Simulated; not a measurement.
```yaml
crystal:
  lattice:
    - [6.27308, 0.00000, 0.00000]
    - [0.00000, 6.71945, 0.00000]
    - [0.00000, 0.00000, 4.13723]
  atoms:
    - { symbol: Ca, position: [0.00000, 0.00000, 0.00000] }
    - { symbol: Ca, position: [0.50000, 0.50000, 0.50000] }
    - { symbol: Br, position: [0.24061, 0.35271, 0.00000] }
    - { symbol: Br, position: [0.75939, 0.64729, 0.00000] }
    - { symbol: Br, position: [0.74061, 0.14729, 0.50000] }
    - { symbol: Br, position: [0.25939, 0.85271, 0.50000] }
```

Space group Pnnm; changed on purpose from its base cell (volume × 0.88, shape and atoms relaxed); computed pressure about 4 GPa in this cell.

Theory: DFT r2SCAN, scalar-relativistic, plane waves, PAW.

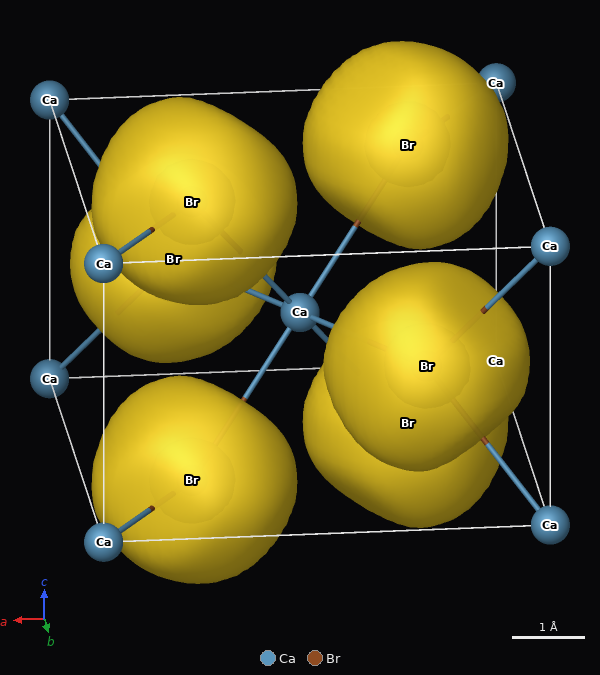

CaBr2. Isosurface of the ELF at 0.65 (yellow), seen at an oblique angle. Only the valence region is drawn (cores and ρ < 0.01 e/Å³ removed). Sticks mark near contacts.

Describe the localisation domains.

Answer. At this value the surface marks out four regions wrapped around Br (the valence shell of each), counted in one cell of 6 atoms. Regions shared between cells count once.

Values along the shortest contacts:
Ca–Br (2.81 Å): the ELF is about 0.35 at the midpoint; a closed-shell, largely ionic contact.

Does the calculation give a band gap?

Answer. It is gapped, with a Kohn–Sham gap of 4.9 eV on the k-point mesh (the band edges may lie off the mesh, which would make the gap smaller).

The r2SCAN fixed-volume relaxation behind this (6 atoms in its input) needed 79 s on one thread of Arm Neoverse V2, with a peak memory of 0.8 GiB. The command was `dft run input.yaml --threads 1 --pin off --max-ram 2560MiB --backend cpu --events-out ev --progress --plain --runs-dir out`. The host was shared, and the program was a development build.
